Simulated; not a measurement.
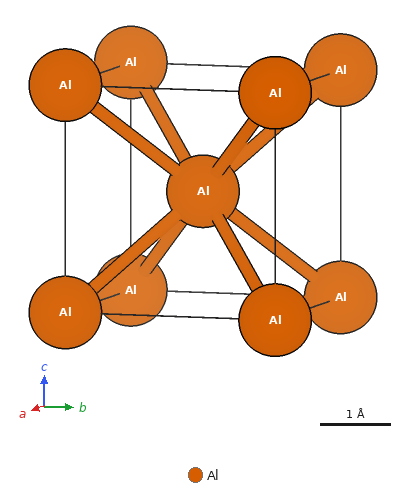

*The input geometry (ball-and-stick view of the cell 2 times as large as that of the calculation, set on its symmetry axes, seen slightly off an axis). An atom can appear more than once, as a periodic image.*

Run report: Al, single-point calculation

- system: Al (Immm, 1 atom in the cell)
- method: DFT r2SCAN, scalar-relativistic, plane waves, PAW, no spin polarisation

The structure derives from a Materials Project entry. It belongs to a series of runs on one base structure; here: strain +0.0375 x Voigt [1, -1, 0, 0, 0, 0], atoms carried along.

The program's output:
```
Engine: dft, aarch64-unknown-linux-gnu
Pseudopotentials: kind: paw
Pseudopotential: Al, paw, valence charge 3, recommended cutoff 500 eV (meta_gga), Al.paw
Functional definition: r2SCAN
  parameter k0 = 0.174
  parameter k1 = 0.065
  parameter a1 = 4.9479
  exchange = r2scan_x(k0 = k0, k1 = k1, a1 = a1)
  correlation = r2scan_c
Crystal: 1 atoms, lattice volume = 16.189 Å³
Basis set: ecut = 500 eV, 403 PW (Γ), exchange–correlation on 96×96×96 points (64 copies of the dense FFT grid, shifted against one another)
Bands: 6, of which v1, the nominal top of the filled ones, is band 2 counted from 1 (1 counted from 0)
Symmetry: 8 space group operations
Space group: Immm (ITA 71), of the structure as read, at distance tolerance 2.5e-5 Å
k-points: 2471 of 17576
Non-local potential: Al, projectors of the file, l = 0: 2, l = 1: 2, l = 2: 1
PAW form: soft (Blöchl's): semilocal exchange-correlation on the pseudo side does not see the compensation charge
PAW frozen core: Al, regenerated for the run's functional (the file was generated under x = pbe(κ = 0.804, μ = 0.2195149727645171), c = pbe(β = 0.06672455060314922))
PAW one-centre angular grid: Al, 302 points (default); XC on 160 Gauss nodes
Initial density: superposition of atomic densities (neutral atoms: chi_scale 0, normalization atom), corrected by the library's trained network
Initial wavefunctions: pseudopotential atomic-orbital guess
Functional: x = r2scan, c = r2scan; τ floored in thin density (d = 2e-4 eV/Å³)
SCF iter   1: F=—  HF=-540.298935 eV  |F-HF|=—  |Δ(HF+E_count)|=         —  Δρ=4.05e-3  dr2=2.97e-3  dr2_τ=4.31e-3  ethr=1.77e-3  ⟨swp⟩=4.5  Hψ=128364  notcnv=0
preconditioner: auto → none  [metal: Δε(μ)=0.003 eV  Ē_g=14.301 eV  σ=0.150 eV  W_gap=0.01  n_scr=0 (ndim 8)  ℏωp=16.0 eV  f_vac=0.000  D(μ)=0.39/eV (n_scr^D=0)]
SCF iter   2: F=—  HF=-540.305613 eV  |F-HF|=—  |Δ(HF+E_count)|=   6.68e-3  Δρ=2.77e-3  dr2=1.37e-3  dr2_τ=2.71e-6  ethr=9.90e-5  ⟨swp⟩=2.1  Hψ=38468  notcnv=0  defer=53
SCF iter   3: F=—  HF=-540.305397 eV  |F-HF|=—  |Δ(HF+E_count)|=   2.16e-4  Δρ=1.45e-3  dr2=3.56e-4  dr2_τ=4.64e-7  ethr=4.55e-5  ⟨swp⟩=1.0  Hψ=13816  notcnv=0  defer=53
SCF iter   4: F=—  HF=-540.305351 eV  |F-HF|=—  |Δ(HF+E_count)|=   4.63e-5  Δρ=5.13e-4  dr2=4.41e-5  dr2_τ=3.48e-8  ethr=1.19e-5  ⟨swp⟩=1.0  Hψ=13816  notcnv=0  defer=53
SCF iter   5: F=—  HF=-540.305346 eV  |F-HF|=—  |Δ(HF+E_count)|=   4.59e-6  Δρ=1.04e-4  dr2=1.79e-6  dr2_τ=1.21e-9  ethr=1.47e-6  ⟨swp⟩=1.0  Hψ=13816  notcnv=0  defer=53
SCF iter   6: F=-540.305346 eV  HF=-540.305346 eV  |F-HF|=1.36e-9  |Δ(HF+E_count)|=   1.35e-7  Δρ=1.14e-5  dr2=2.11e-8  dr2_τ=1.57e-11  ethr=3.33e-9  ⟨swp⟩=6.5  Hψ=66329  notcnv=0
SCF 1 converged in 6 iterations: F = -540.305346 eV  dr2 = 2.11e-8
  greatest PAW one-centre occupation: 0.449 electrons in one spin orbital (limit 2), on the Al atom at site 0 (counted from 0), in its partial waves of l = 0
```

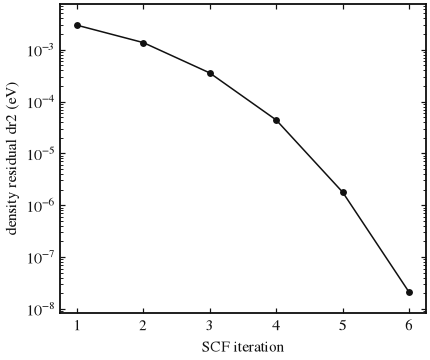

*Convergence of the self-consistent field: density residual dr2 against the SCF iteration.*

The residual falls at every step.

```
SCF converged after 6 iterations
Free energy (F): -540.305346 eV
Harris-Foulkes:  -540.305346 eV  (|F-HF|=1.36e-9)
Internal energy: -540.301023 eV  (E = F + TS)
E sigma→0 (E₀):  -540.303185 eV
Entropy (-TS):   -0.004323 eV (-4.323 meV/atom)
Fermi energy:    8.189976 eV
--- Per-component energies (eV) ---
  E_band       = 10.281011
  E_kinetic    = 23.196288
  E_local      = 10.609829  (includes V_loc(G=0)·N_el)
  E_nonlocal   = 9.720561
  E_hartree    = 0.086403
  E_xc         = -36.784154
  E_vxc        = -31.266126  (∫ρ·V_xc dr)
  E_paw        = -473.088103  (= ΣΔE_a)
  E_vpaw       = -3.394480  (= ΣTr[D̂ρ^β])
  E_aug_tail   = -0.000001  (compensation charges beyond the density's cutoff)
  E_vtau       = 1.242122  (kinetic-family band-sum trace: ∫τ·v_τ [+ j·A + Jᵃ·Aᵃ] dr)
  E_ewald      = -73.981739
  E_core_change = -0.060108  (= ΣΔE_core)
  E_smearing   = -0.004323  (= −TS)
  E_closure    = 0.000000  (closes the sum)
  Σ components = -540.305346   (vs F -540.305346, Δ=0.00e0)
--- Forces (eV/Å), atoms counted from 1 ---
  atom   1  Al     0.00000000     0.00000000    -0.00000000
  max |Σ_I F_I| component: 3.85e-34 eV/Å
--- Stress (GPa, compression-positive) ---
        1.659117       0.000000       0.000000
        0.000000      -1.295163       0.000000
        0.000000       0.000000      -0.209577
  P = ⅓ Tr σ = 0.0515 GPa (0.515 kbar)
--- Band table (eV; the first three rows and the last of 2471) ---
  k-point 0: bands = ["-3.8085", "21.3904", "22.3973", "23.2695", "23.9380", "24.0901"]
  k-point 1: bands = ["-3.7625", "21.1554", "21.8021", "22.9536", "23.6429", "24.4330"]
  k-point 2: bands = ["-3.6247", "20.4369", "20.6289", "22.3309", "22.9582", "24.7726"]
  k-point 2470: bands = ["9.1463", "10.2147", "10.6093", "11.3990", "11.4210", "15.1995"]
```

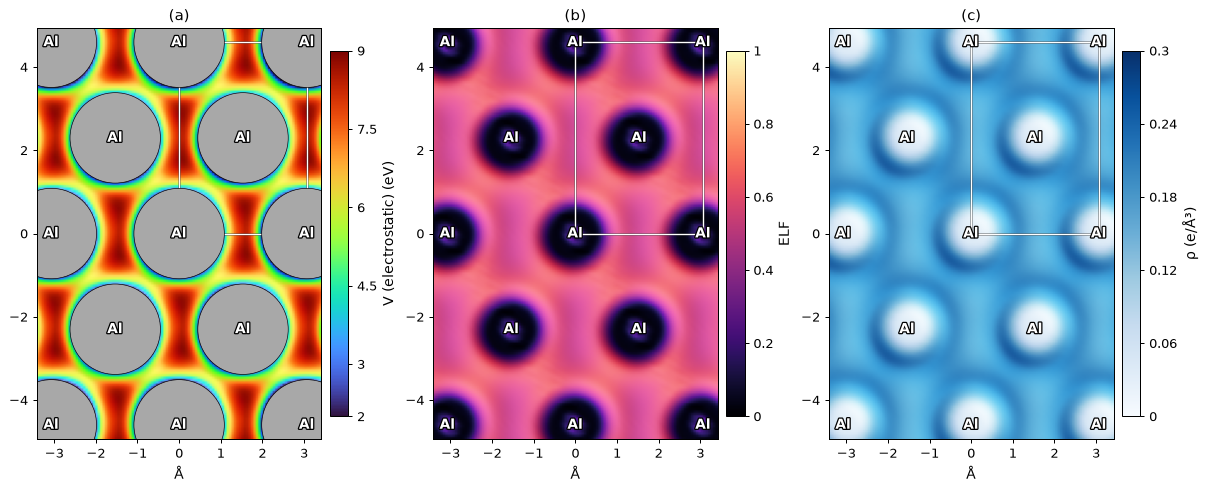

*(a) electrostatic potential (local pseudopotential plus Hartree) felt by an electron; (b) electron localisation function; (c) valence charge density (pseudo) on the (011̄) plane of the conventional cell. Grey discs, where drawn, cover atomic cores.*

Atoms in the plane: Al. Al–Al (2.76 Å): the density is about 0.22 e/Å³ at the midpoint; the ELF peaks at about 0.65 between the atoms. Away from the nuclei the density in this plane falls to 0.18 e/Å³ at its lowest. Outside the cores the potential energy rises away from the atoms and is highest about 1.6 Å from the nearest atoms; outside the discs it spans about 6 eV, and its zero is arbitrary. The fields are those of the smooth PAW valence density.

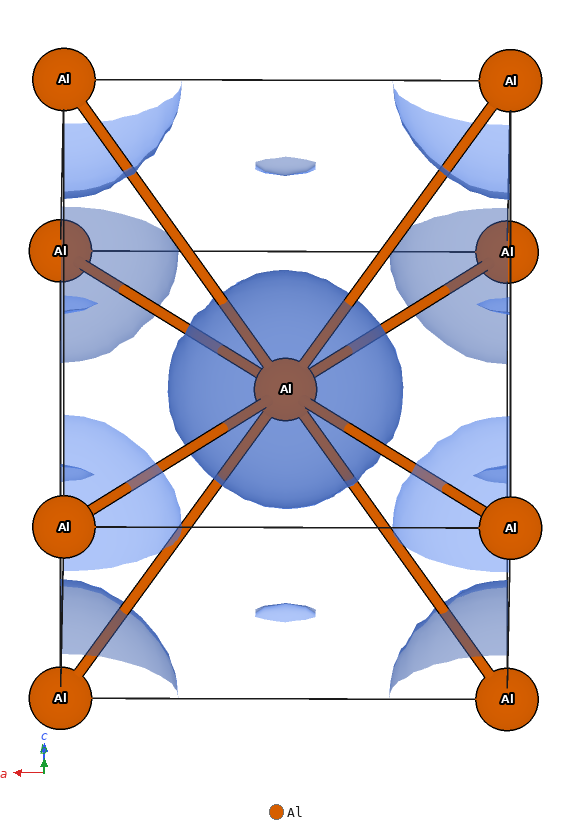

*Isosurface of the electron localisation function at 0.4 (blue), seen at an oblique angle. Core shells and regions of very low density are left out. Sticks mark near contacts. The outline is the cell set on symmetry axes.*

Values along some short contacts: Al–Al (2.76 Å): the ELF peaks at about 0.65 between the atoms.

This output came from the following input.

The input:
```yaml
crystal:
  lattice:
    - [-1.6541573972, 1.534579754, 1.5943685756]
    - [1.6541573972, -1.534579754, 1.5943685756]
    - [1.6541573972, 1.534579754, -1.5943685756]
  atoms:
    - { symbol: Al, position: [0.0, 0.0, 0.0] }
basis:
  ecutwfc: 500
kpoints:
  mp_grid: { grid: [26, 26, 26] }
hamiltonian:
  xc: r2scan
scf:
  occupations: { method: gaussian, width: 0.15 }
output:
  forces: true
  stress: true
  eigenvalues: true
  write_density: true
  write_potential: true
  elf: true
  volumetric_format: npy
```

Run as:
```bash
dft run input.yaml --threads 1 --pin off --max-ram 2560MiB --backend cpu --events-out ev --progress --plain --runs-dir out
```

Summary:

| quantity | value |
| --- | --- |
| outcome | converged |
| space group (tolerance 0.01 Å) | Immm (71) |
| electrons treated | 3 |
| free energy | −540.3053 eV |
| Fermi energy | 8.190 eV |
| gap on the k-point mesh | none (metallic) |
| pressure | 0.05 GPa |
| largest force (length of the vector) | under 0.001 eV/Å |
| hardware | 1 thread of Arm Neoverse V1, 24 GiB of memory available, shared host |
| wall time | 45 s |
| peak memory | 0.69 GiB |
